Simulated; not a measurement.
System: Ta2O5.

The calculation's input:

```
crystal:
  lattice:
    - [3.4007806779, 0.0, 0.0]
    - [-0.0080609508, 3.8602487442, 0.0]
    - [-0.6998625593, -0.108290223, 8.1817118196]
  atoms:
    - { symbol: Ta, position: [0.511287, 0.996231, 0.538261] }
    - { symbol: Ta, position: [0.907262, 0.008562, 0.980151] }
    - { symbol: O, position: [0.580289, 0.000344, 0.773994] }
    - { symbol: O, position: [0.982889, 0.986187, 0.430121] }
    - { symbol: O, position: [0.472474, 0.00858, 0.101431] }
    - { symbol: O, position: [0.493677, 0.493482, 0.54791] }
    - { symbol: O, position: [0.992122, 0.506614, 0.958132] }
hamiltonian:
  xc: blyp
  pseudopotentials: { kind: paw }
  dispersion: d4
kpoints:
  mp_grid: { grid: [8, 7, 4] }
scf:
  occupations: { method: fermi_dirac, width: 0.05 }
output:
  forces: true
  stress: true
  eigenvalues: true
  write_density: true
  write_potential: true
  elf: true
  volumetric_format: npy
relax:
  f_tol: 0.01
  max_steps: 40
  cell: { stress_tol: 0.05 }
```

Launched as:

```sh
dft run input.yaml --threads 4 --pin off --max-ram 11264MiB --backend cpu --events-out ev --progress --plain --runs-dir out
```

Below, planes, directions and counts refer to the conventional cell (a = 3.86 Å, b = 3.90 Å, c = 6.86 Å, α = 90.26°, β = 106.23°, γ = 90.00°).

The fields are those of the run's last geometry, not of the input's.

Space group P-1; a cell that goes back to a database of computed crystals (as listed there, or changed since), not necessarily the ambient phase.

These are results of Kohn-Sham DFT of a periodic cell, BLYP with D4, built-in PAW, not measurements.

Predict the valence pseudo-density and electron localisation function between the atoms.

Answer. Ta–O (1.91 Å): the density is about 1.1 e/Å³ at the midpoint; the ELF peaks at about 0.80 in the valence shell of O, 0.6 Å from its nucleus, and drops to about 0.25 between the two atoms (no shared electron pair shows on this line).
Ta–O (2.00 Å): the density is about 0.85 e/Å³ at the midpoint; the ELF peaks at about 0.85 in the valence shell of O, 0.6 Å from its nucleus, and drops to about 0.20 between the two atoms: no localised pair shows between them.

Does the calculation give a band gap?

Answer. It is gapped, with a Kohn–Sham gap of 2.4 eV at the computed k-points, an upper bound to the gap of this method.

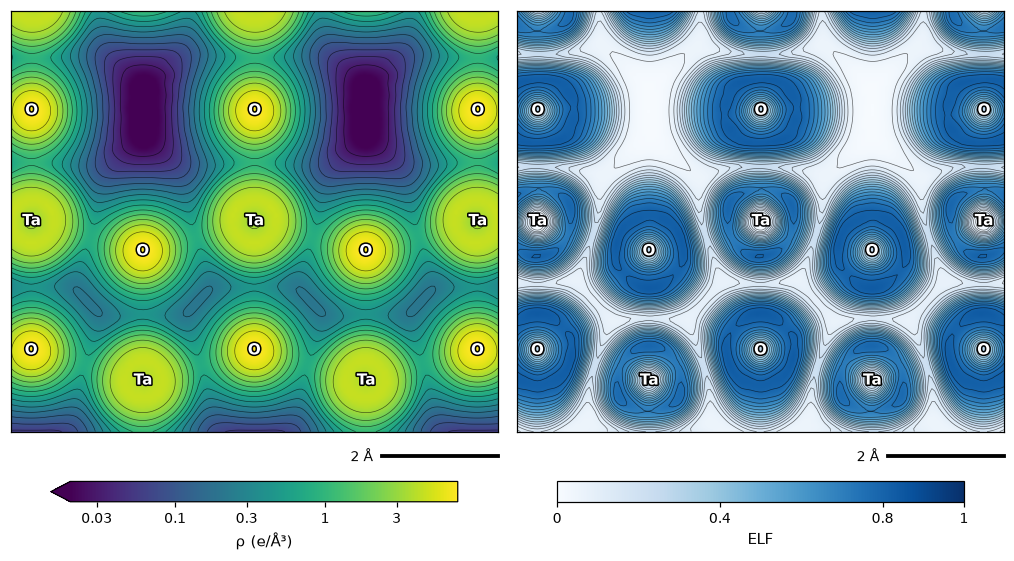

Computed valence pseudo-density and electron localisation function on the (010) plane of the conventional cell, in this order. 

Core electrons are frozen (PAW), and the valence fields are smoothed inside the atomic spheres.

The BLYP+D4 cell relaxation behind this (7 atoms in its input) needed 5.2 min (wall time) on 4 threads of Intel Xeon Platinum 8259CL (Skylake/Cascade Lake), with a peak memory of 0.75 GiB. The host was shared with other jobs. The program was a development build.
